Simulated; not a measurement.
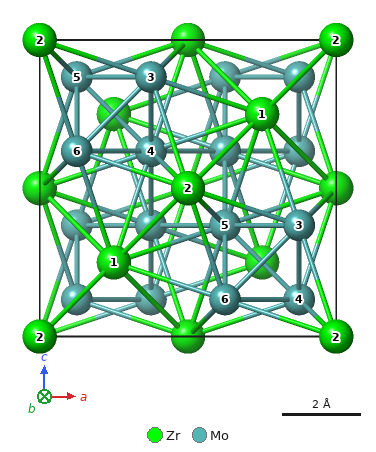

Starting structure of a crystal of ZrMo2 (set up in Fd-3m) (coarse preliminary run). The picture is a ball-and-stick view of the conventional cell (4 times the calculation's cell), seen along the b axis. Lengths and directions refer to the drawn axes.

Theory: DFT PBE+D3(BJ), scalar-relativistic, plane waves, PAW.

Input file:
```yaml
crystal:
  lattice:
    - [0.0, 3.80208039, 3.80208039]
    - [3.80208039, 0.0, 3.80208039]
    - [3.80208039, 3.80208039, 0.0]
  atoms:
    - { symbol: Zr, position: [0.25, 0.25, 0.25] }
    - { symbol: Zr, position: [0.0, 0.0, 0.0] }
    - { symbol: Mo, position: [0.625, 0.125, 0.625] }
    - { symbol: Mo, position: [0.625, 0.625, 0.125] }
    - { symbol: Mo, position: [0.125, 0.625, 0.625] }
    - { symbol: Mo, position: [0.625, 0.625, 0.625] }
basis:
  ecutwfc: 420
kpoints:
  mp_grid: { grid: [4, 4, 4] }
hamiltonian:
  xc: pbe
  dispersion: d3bj
scf:
  occupations: { method: gaussian, width: 0.1 }
  lower_state_search: "off"
output:
  forces: true
  stress: true
  eigenvalues: true
relax:
  adjacent_minimum: "off"
  f_tol: 0.04
  max_steps: 70
  cell: { stress_tol: 0.4 }
```

Command:
```bash
dft run input.yaml --threads 1 --pin off --max-ram 2048MiB --backend cpu --events-out ev --progress --plain --runs-dir out
```

What does the optimiser find from here?

No atom moves by more than 0.005 Å relative to the cell. Cell: a = b = c 7.604 → 7.534 Å (−0.9 %). Volume −2.7 %. Near-neighbour distances that change, for instance: Zr1–Zr2 3.293 → 3.263 Å, Zr1–Mo3 3.153 → 3.124 Å, Mo3–Mo4 2.688 → 2.664 Å. The space group stays Fd-3m (No. 227). Over 2 accepted moves (4 points after the start) the energy falls by 8.5 meV per atom. All forces vanish by symmetry, so only the cell relaxes. Pressure: −5.30 GPa at the start and 0.00 GPa at the end. The line search rejected the trial step at point 1 of the run. At 1 point the geometry stayed and the basis and grid were re-selected for the new cell (energy shift of 0.1 meV per atom at most each time).

The end point in the same view:

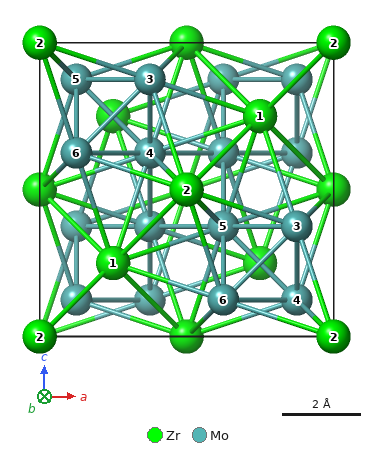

Timing: the PBE+D3(BJ) cell relaxation behind this (6 atoms in its input) took 9.9 s (wall time) on one thread of Intel Xeon Platinum 8559C (Emerald Rapids), with a peak memory of 0.52 GiB. The host was shared with other jobs. The program was a development build.
